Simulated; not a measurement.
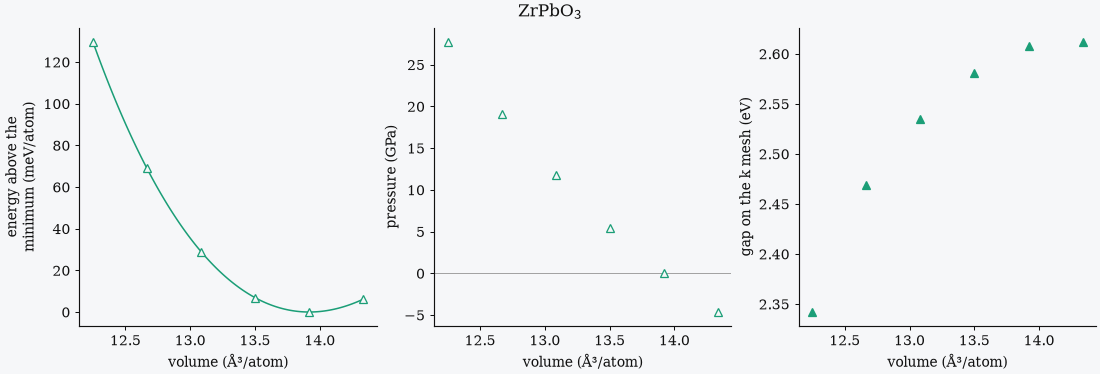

Caption: Energy above the minimum, pressure and gap on the k mesh against volume for ZrPbO₃, space group Pnma (No. 62).

A third-order Birch–Murnaghan fit gives V0 = 13.92 Å³/atom, B0 = 167 GPa and B′ = 4.1. The energy above the minimum is 129.7 meV/atom at volume 12.249 Å³/atom and 6.2 meV/atom at 14.336 Å³/atom; the lowest computed point is at volume 13.919 Å³/atom (0.0 meV/atom). The pressure falls from 27.74 GPa at volume 12.249 Å³/atom to −4.64 GPa at 14.336 Å³/atom, and changes sign near 13.92 Å³/atom. The gap on the k mesh stays open and runs from 2.342 eV at volume 12.249 Å³/atom to 2.612 eV at 14.336 Å³/atom.

Computed with an electronic-structure code: third-order Birch-Murnaghan fit to density functional energies at scaled volumes of the given relaxed cell, shape and atoms relaxed at each volume (as far as symmetry leaves them free); energies count from the fitted minimum; plane waves with PAW datasets, Γ-centred k mesh. Level: PBEsol, no spin polarisation.

- wave cutoff: 420 eV
- k mesh: 4×4×4
- occupations: Gaussian
- smearing width: 0.02 eV

Cell as given: a = 5.828 Å, b = 8.221 Å, c = 5.810 Å, α = 90.00°, β = 90.00°, γ = 90.00°; 20 atoms.

One of the inputs:
```
crystal:
  lattice:
    - [5.7693081345, 0.0, 0.0]
    - [0.0, 8.1375158611, 0.0]
    - [0.0, 0.0, 5.7516064991]
  atoms:
    - { symbol: Zr, position: [0.0, 0.0, 0.0] }
    - { symbol: Zr, position: [0.0, 0.5, 0.0] }
    - { symbol: Zr, position: [0.5, 0.0, 0.5] }
    - { symbol: Zr, position: [0.5, 0.5, 0.5] }
    - { symbol: Pb, position: [0.5201499956, 0.25, 0.0063625529] }
    - { symbol: Pb, position: [0.0201499956, 0.25, 0.4936374471] }
    - { symbol: Pb, position: [0.9798500044, 0.75, 0.5063625529] }
    - { symbol: Pb, position: [0.4798500044, 0.75, 0.9936374471] }
    - { symbol: O, position: [0.011508843, 0.75, 0.0716077444] }
    - { symbol: O, position: [0.2846925944, 0.037710108, 0.214927865] }
    - { symbol: O, position: [0.2846925944, 0.462289892, 0.214927865] }
    - { symbol: O, position: [0.7846925944, 0.037710108, 0.285072135] }
    - { symbol: O, position: [0.7846925944, 0.462289892, 0.285072135] }
    - { symbol: O, position: [0.511508843, 0.75, 0.4283922556] }
    - { symbol: O, position: [0.488491157, 0.25, 0.5716077444] }
    - { symbol: O, position: [0.2153074056, 0.537710108, 0.714927865] }
    - { symbol: O, position: [0.2153074056, 0.962289892, 0.714927865] }
    - { symbol: O, position: [0.7153074056, 0.537710108, 0.785072135] }
    - { symbol: O, position: [0.7153074056, 0.962289892, 0.785072135] }
    - { symbol: O, position: [0.988491157, 0.25, 0.9283922556] }
basis:
  ecutwfc: 420
kpoints:
  mp_grid: { grid: [4, 4, 4] }
hamiltonian:
  xc: pbesol
scf:
  occupations: { method: gaussian, width: 0.02 }
output:
  forces: true
  stress: true
  eigenvalues: true
relax:
  adjacent_minimum: "off"
  f_tol: 0.01
  max_steps: 30
  cell: { stress_tol: 0.1, fix: [volume] }
```

Run as:
```bash
dft run input.yaml --threads 4 --pin off --max-ram 10240MiB --backend cpu --events-out ev --progress --plain --runs-dir out
```

Wall times with 20 atoms in the input, where recorded: PBEsol fixed-volume relaxation (5 runs), 2.4 to 3.3 min each; PBEsol cell relaxation, 8 min. They ran on 4 threads of AMD EPYC (Zen 3). This isn't a like-for-like benchmark. The hosts were shared with other jobs. The program was a development build.
